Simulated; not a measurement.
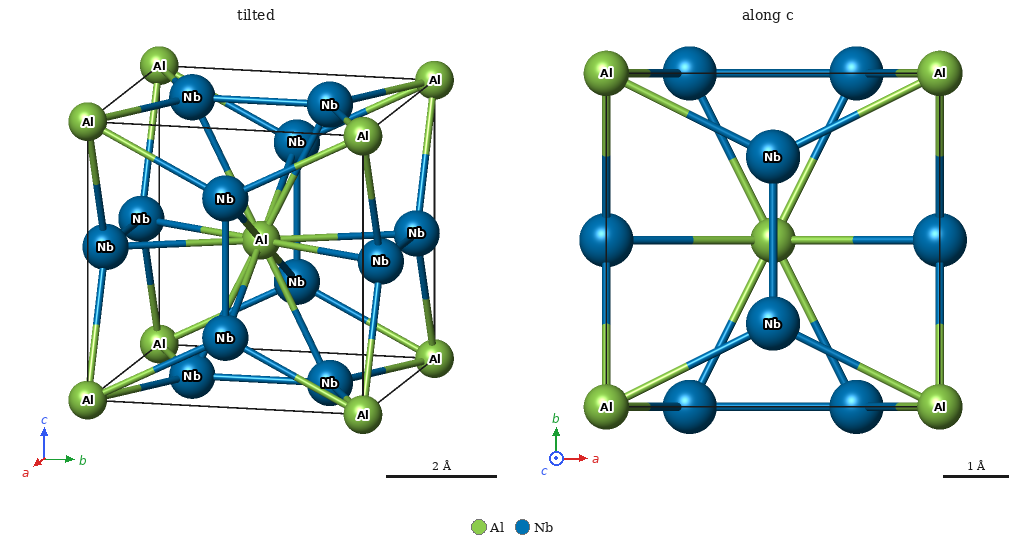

Ball-and-stick drawing of the structure, looking slightly off an axis and along the c axis. The conventional unit cell is outlined; an atom on or near a face, edge or corner is repeated at each equivalent position.

Nb3Al, Cr₃Si (A15) type, space group Pm-3n (No. 223), a = 5.197 Å, b = 5.197 Å, c = 5.197 Å, α = 90.00°, β = 90.00°, γ = 90.00°. The cell started as a structure listed in the Materials Project. Earlier steps of the study may have refined or changed the cell and positions. A calculation with the program used it as input.

This one geometry was computed with an electronic-structure code (DFT, plane waves, PAW) at four levels of theory: PBE, PBE with spin-orbit coupling, r2SCAN and PBEsol.

> Which level gives the highest pressure at this volume, and what does that say about its equilibrium volume?

Highest: PBE (0.0 GPa) and PBE with spin-orbit coupling (0.0 GPa), which points to the largest equilibrium volume. Lowest, with the smallest volume: PBEsol (-5.0 GPa). Levels within 0.5 GPa of each other can't be told apart.

> How does the band gap change with the level of theory?

All levels give a metal.

> Collect the results in a table.

| level | cutoff (eV) | k-mesh of the run's cell | gap (eV) | pressure (GPa) |
| --- | --- | --- | --- | --- |
| PBE | 420 | 8×8×8 | metal | 0.0 |
| PBE with spin-orbit coupling | 420 | 8×8×8 | metal | 0.0 |
| r2SCAN | 500 | 8×8×8 | metal | -1.3 |
| PBEsol | 420 | 8×8×8 | metal | -5.0 |

Gaps are taken on the k-mesh, the band path or extra points of each run.

Wall-clock times with 8 atoms in the input: PBE single point, 34 s; PBEsol single point, 38 s; r2SCAN single point, 51 s; PBE single point with spin-orbit coupling, 77 s. They ran on 2 threads of Intel Xeon 6975P-C (Granite Rapids). Launch command: `dft run input.yaml --threads 2 --pin off --max-ram 5120MiB --backend cpu --events-out ev --progress --plain --runs-dir out`. The times give a sense of scale, and aren't a controlled comparison. The hosts were shared, and the program was a development build.
